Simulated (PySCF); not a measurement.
## Charges calculation of Ga

- system: Ga (I4/mmm, 1 atom in the cell)
- method: Kohn-Sham DFT of a periodic cell in Gaussian orbitals, PBE0(a), pob-tzvp-rev2 (all-electron), no spin polarisation (PySCF 2.14.0)

The structure derives from a Materials Project entry. It belongs to a series of runs on one base structure; here: exact exchange share = 0.15.

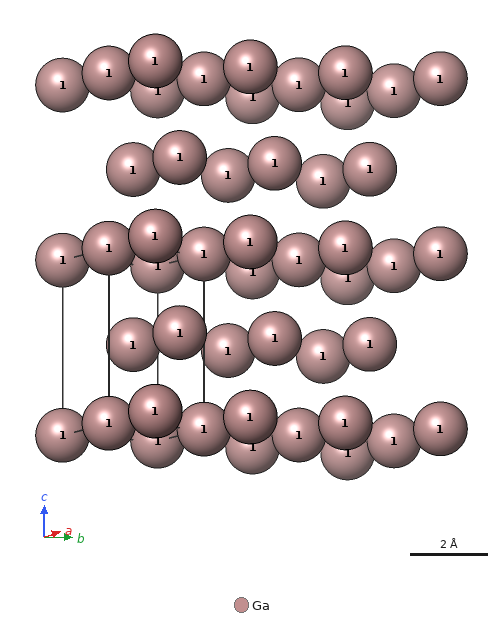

The structure (spheres-only view of the cell 2 times as large as that of the calculation, set on its symmetry axes, repeated 2 × 3 × 2, seen at an oblique angle; atoms are numbered from 1 in the order of the input). An atom can appear more than once, as a periodic image.

The input:
```python
import json
import numpy as np
from pyscf.pbc import gto, scf, dft, df

cell = gto.Cell()
cell.basis = 'pob-tzvp-rev2'
cell.fromfile('POSCAR', format='poscar')
cell.exp_to_discard = 0.1
cell.precision = 1e-08
cell.max_memory = 5880  # MB
cell.verbose = 4
cell.build()

res = {}
kpts = cell.make_kpts([2, 2, 2])
mf = dft.KRKS(cell, kpts, xc='0.15*HF + 0.85*GGA_X_PBE, GGA_C_PBE', exxdiv='ewald')
mf = mf.density_fit()
mf.with_df._cderi = 'cderi.h5'  # three-centre integrals saved by an earlier run on this cell, basis and mesh
mf = mf.smearing(sigma=0.00183747, method='fermi')  # hartree
mf.conv_tol = 1e-07
mf.max_cycle = 60

mf.kernel()
res.update(converged=bool(mf.converged), e_tot=mf.e_tot, nelec=cell.nelectron, nao=cell.nao, mesh=list(map(int, cell.mesh)), a=cell.lattice_vectors().tolist(), coords=cell.atom_coords().tolist(),
           mo_energy=[np.real(x).tolist() for x in mf.mo_energy], mo_occ=[np.real(x).tolist() for x in mf.mo_occ])
res.update(e_free=mf.e_free, e_zero=mf.e_zero)
res.update(kpts=cell.get_scaled_kpts(kpts).tolist())
res['parts'] = {k: float(np.real(v)) for k, v in mf.scf_summary.items() if np.isscalar(v)}
json.dump(res, open('results.json', 'w'))
if not mf.converged:
    raise SystemExit('SCF not converged')

print('levels (eV)')
for i, kp in enumerate(res['kpts'][:40]):
    print('k %7.4f %7.4f %7.4f  ' % tuple(kp), ' '.join('%.3f' % (x * 27.211386) for x in res['mo_energy'][i][:21]))

# Mulliken populations
dm, s = np.asarray(mf.make_rdm1()), np.asarray(mf.get_ovlp())
sites = cell.aoslice_by_atom()[:, 2:]
tot = np.einsum('kij,kji->i', dm, s).real / len(kpts)
res['mulliken'] = [cell.atom_charge(i) - tot[a0:a1].sum() for i, (a0, a1) in enumerate(sites)]
print('Mulliken charges', np.round(res['mulliken'], 5))
res['meta_lowdin'] = mf.mulliken_meta()[1].tolist()
res['done'] = True
json.dump(res, open('results.json', 'w'))
```

File POSCAR:
```
Ga
1.0
   -1.3843987196      1.3843987196      2.3112238365
    1.3843987196     -1.3843987196      2.3112238365
    1.3843987196      1.3843987196     -2.3112238365
Ga
1
Direct
    0.0000000000      0.0000000000      0.0000000000
```

Hardware: 4 threads of AMD EPYC (Zen 3), 189 GiB of memory available, shared host.

Command:
```bash
OMP_NUM_THREADS=4 python -u run.py > log
```

The program's output:
```
UserWarning: Electron number 31 and spin 0 are not consistent in cell

  warnings.warn('Electron number %d and spin %d are not consistent '
Discarded 0 diffused primitive functions, 0 contracted functions

******** <class 'pyscf.pbc.scf.smearing.SmearingKRKS'> ********
method = SmearingKRKS
initial guess = minao
damping factor = 0
level_shift factor = 0
DIIS = <class 'pyscf.scf.diis.CDIIS'>
diis_start_cycle = 1
diis_space = 8
diis_damp = 0
SCF conv_tol = 1e-07
SCF conv_tol_grad = None
SCF max_cycles = 60
direct_scf = True
direct_scf_tol = 1e-13

******** PBC SCF flags ********
N kpts = 8
Exchange divergence treatment (exxdiv) = ewald
    madelung (= occupied orbital energy shift) = 0.2928604987222471
    Total energy shift due to Ewald probe charge = -1/2 * Nelec*madelung = -4.53933773019
Smearing method = fermi
DF object = <pyscf.pbc.df.df.GDF object>
XC functionals = 0.15*HF + 0.85*GGA_X_PBE, GGA_C_PBE
small_rho_cutoff = 0
radial grids:
    Treutler-Ahlrichs [JCP 102, 346 (1995); DOI:10.1063/1.469408] (M4) radial grids

becke partition: Becke, JCP 88, 2547 (1988); DOI:10.1063/1.454033
pruning grids: <function nwchem_prune>
grids dens level: 3
symmetrized grids: False
atomic radii adjust function: <function treutler_atomic_radii_adjust>
Set gradient conv threshold to 0.000316228

******** <class 'pyscf.pbc.df.rsdf_builder._RSNucBuilder'> ********
mesh = [11 11 11] (1331 PWs)
ke_cutoff = 15.061625597025142
omega = 0.4890041588803892
exclude_d_aux = False
exclude_dd_block = True
j2c_eig_always = False
has_long_range = True
tot grids = 20182
cell vol = 119.569656  sum(weights) = 119.580317
nelec by numeric integration = 31.000117767551526
init E= -1928.40465464619
    sigma = 0.00183747  Optimized mu = 0.410133100264  entropy = 0.346573534985
nelec by numeric integration = 31.000167667320568
    Total E(T) = -1924.52858711994  Free energy = -1924.52922393842  E0 = -1924.52890552918
cycle= 1 E= -1924.52858711994  delta_E= 3.88  |g|= 3.05  |ddm|= 14.5
    sigma = 0.00183747  Optimized mu = 0.384596284463  entropy = 0.346571181677
nelec by numeric integration = 31.000145601029093
    Total E(T) = -1924.33736163094  Free energy = -1924.33799844509  E0 = -1924.33768003801
cycle= 2 E= -1924.33736163094  delta_E= 0.191  |g|=  4.5  |ddm|= 3.57
    sigma = 0.00183747  Optimized mu = 0.392794348234  entropy = 0.346553169686
nelec by numeric integration = 31.000156977535298
    Total E(T) = -1924.68105861244  Free energy = -1924.68169539349  E0 = -1924.68137700296
cycle= 3 E= -1924.68105861244  delta_E= -0.344  |g|= 0.111  |ddm|=  2.1
    sigma = 0.00183747  Optimized mu = 0.39354542604  entropy = 0.345975498586
nelec by numeric integration = 31.000158205158282
    Total E(T) = -1924.68128463828  Free energy = -1924.68192035788  E0 = -1924.68160249808
cycle= 4 E= -1924.68128463828  delta_E= -0.000226  |g|= 0.0209  |ddm|=  0.1
    sigma = 0.00183747  Optimized mu = 0.393421153514  entropy = 0.330785888809
nelec by numeric integration = 31.000158419004926
    Total E(T) = -1924.68144821548  Free energy = -1924.68205602463  E0 = -1924.68175212005
cycle= 5 E= -1924.68144821548  delta_E= -0.000164  |g|= 0.00315  |ddm|= 0.132
    sigma = 0.00183747  Optimized mu = 0.393421121261  entropy = 0.319980097364
nelec by numeric integration = 31.00015852849615
    Total E(T) = -1924.68155717293  Free energy = -1924.68214512676  E0 = -1924.68185114985
cycle= 6 E= -1924.68155717293  delta_E= -0.000109  |g|= 0.00406  |ddm|= 0.0479
    sigma = 0.00183747  Optimized mu = 0.393413208902  entropy = 0.346471801394
nelec by numeric integration = 31.000158018690477
    Total E(T) = -1924.68128707417  Free energy = -1924.68192370571  E0 = -1924.68160538994
cycle= 7 E= -1924.68128707417  delta_E= 0.00027  |g|= 0.000259  |ddm|= 0.224
    sigma = 0.00183747  Optimized mu = 0.393417569123  entropy = 0.346573568299
nelec by numeric integration = 31.000158047788183
    Total E(T) = -1924.68128602717  Free energy = -1924.6819228457  E0 = -1924.68160443643
cycle= 8 E= -1924.68128602717  delta_E= 1.05e-06  |g|= 1.08e-05  |ddm|= 0.013
    sigma = 0.00183747  Optimized mu = 0.393417477384  entropy = 0.346573589131
nelec by numeric integration = 31.00015804822656
    Total E(T) = -1924.68128602705  Free energy = -1924.68192284563  E0 = -1924.68160443634
cycle= 9 E= -1924.68128602705  delta_E= 1.11e-10  |g|= 5.01e-07  |ddm|= 0.00015
    sigma = 0.00183747  Optimized mu = 0.393417450375  entropy = 0.346573587806
```

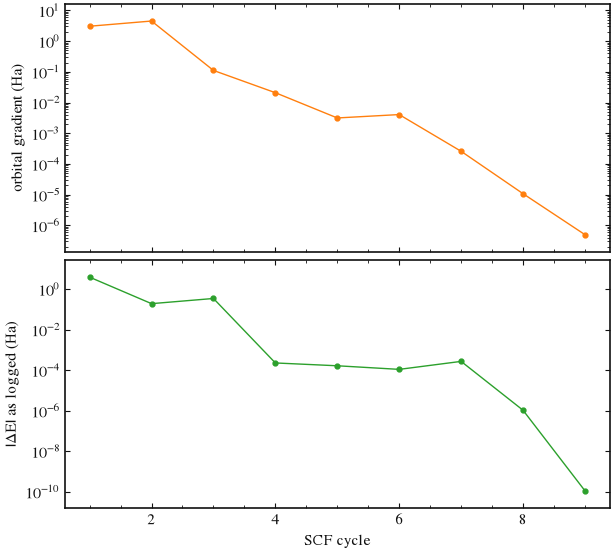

Convergence of the self-consistent field: orbital gradient and size of the energy change against the SCF cycle. The residual falls almost steadily, with no more than small rises.

```
nelec by numeric integration = 31.000158048482575
    Total E(T) = -1924.68128602714  Free energy = -1924.68192284571  E0 = -1924.68160443643
Extra cycle  E= -1924.68128602714  delta_E= -8.87e-11  |g|= 2.59e-06  |ddm|= 0.000109
converged SCF energy = -1924.68128602714
levels (eV)
k  0.0000  0.0000  0.0000   -10107.675 -1227.193 -1084.688 -1084.673 -1084.673 -130.928 -84.416 -84.382 -84.382 -4.879 -4.739 -4.701 -4.701 -4.534 0.370 26.684 27.076 27.076 29.704 31.095 31.095
k  0.0000 -0.0000  0.5000   -10107.675 -1227.194 -1084.687 -1084.673 -1084.673 -130.927 -84.416 -84.390 -84.388 -4.918 -4.882 -4.568 -4.544 -4.404 10.705 12.876 17.303 18.744 21.612 22.466 42.897
k  0.0000  0.5000 -0.0000   -10107.675 -1227.193 -1084.687 -1084.673 -1084.673 -130.928 -84.417 -84.389 -84.382 -4.847 -4.831 -4.678 -4.542 -4.497 7.513 7.849 21.796 25.836 26.605 30.893 32.471
k  0.0000  0.5000  0.5000   -10107.675 -1227.193 -1084.687 -1084.673 -1084.673 -130.928 -84.417 -84.389 -84.382 -4.847 -4.831 -4.678 -4.542 -4.497 7.513 7.849 21.796 25.836 26.605 30.893 32.471
k  0.5000  0.0000 -0.0000   -10107.675 -1227.193 -1084.687 -1084.673 -1084.673 -130.928 -84.417 -84.389 -84.382 -4.847 -4.831 -4.678 -4.542 -4.497 7.513 7.849 21.796 25.836 26.605 30.893 32.471
k  0.5000  0.0000  0.5000   -10107.675 -1227.193 -1084.687 -1084.673 -1084.673 -130.928 -84.417 -84.389 -84.382 -4.847 -4.831 -4.678 -4.542 -4.497 7.513 7.849 21.796 25.836 26.605 30.893 32.471
k  0.5000  0.5000 -0.0000   -10107.675 -1227.194 -1084.687 -1084.673 -1084.673 -130.927 -84.416 -84.390 -84.388 -4.918 -4.882 -4.568 -4.544 -4.404 10.705 12.876 17.303 18.744 21.612 22.466 42.897
k  0.5000  0.5000  0.5000   -10107.675 -1227.194 -1084.688 -1084.673 -1084.673 -130.928 -84.419 -84.383 -84.383 -4.987 -4.891 -4.515 -4.515 -4.488 7.979 8.114 20.869 20.869 24.197 27.046 48.158
Mulliken charges [-0.]
 ** Mulliken pop on meta-lowdin orthogonal AOs **
 ** Mulliken pop  **
pop of  0 Ga 1s           1.99997
pop of  0 Ga 2s           1.99959
pop of  0 Ga 3s           1.99756
pop of  0 Ga 4s           1.48035
pop of  0 Ga 5s           0.00383
pop of  0 Ga 6s           0.00130
pop of  0 Ga 2px          1.99995
pop of  0 Ga 2py          1.99995
pop of  0 Ga 2pz          1.99995
pop of  0 Ga 3px          1.99984
pop of  0 Ga 3py          1.99984
pop of  0 Ga 3pz          1.99984
pop of  0 Ga 4px          0.49336
pop of  0 Ga 4py          0.49336
pop of  0 Ga 4pz          0.50396
pop of  0 Ga 5px          0.00311
pop of  0 Ga 5py          0.00311
pop of  0 Ga 5pz          0.00341
pop of  0 Ga 6px          0.00009
pop of  0 Ga 6py          0.00009
pop of  0 Ga 6pz          0.00011
pop of  0 Ga 3dxy         1.99783
pop of  0 Ga 3dyz         1.99862
pop of  0 Ga 3dz^2        1.99839
pop of  0 Ga 3dxz         1.99862
pop of  0 Ga 3dx2-y2      1.99862
pop of  0 Ga 4dxy         0.00065
pop of  0 Ga 4dyz         0.00382
pop of  0 Ga 4dz^2        0.00383
pop of  0 Ga 4dxz         0.00382
pop of  0 Ga 4dx2-y2      0.00234
pop of  0 Ga 5dxy         0.00087
pop of  0 Ga 5dyz         0.00232
pop of  0 Ga 5dz^2        0.00281
pop of  0 Ga 5dxz         0.00232
pop of  0 Ga 5dx2-y2      0.00082
pop of  0 Ga 6dxy         0.00016
pop of  0 Ga 6dyz         0.00040
pop of  0 Ga 6dz^2        0.00031
pop of  0 Ga 6dxz         0.00040
pop of  0 Ga 6dx2-y2      0.00046
 ** Mulliken atomic charges  **
charge of    0Ga =     -0.00000
```

Results in brief:

```csv
quantity,value
outcome,converged
space group (tolerance 0.01 Å),I4/mmm (139)
electrons in bands,31
free energy,−52373.2632 eV
total energy,−52373.2459 eV
Fermi energy,10.705 eV
gap on the k-point mesh,none (metallic)
wall time,31 s (CPU time 2 min)
peak memory,0.61 GiB
```

Notes:

Points of doubt noted for this run: coarse mesh; mesh coarse for exact exchange. The k-point mesh may be coarse for a cell of this size, so the results may not be converged.
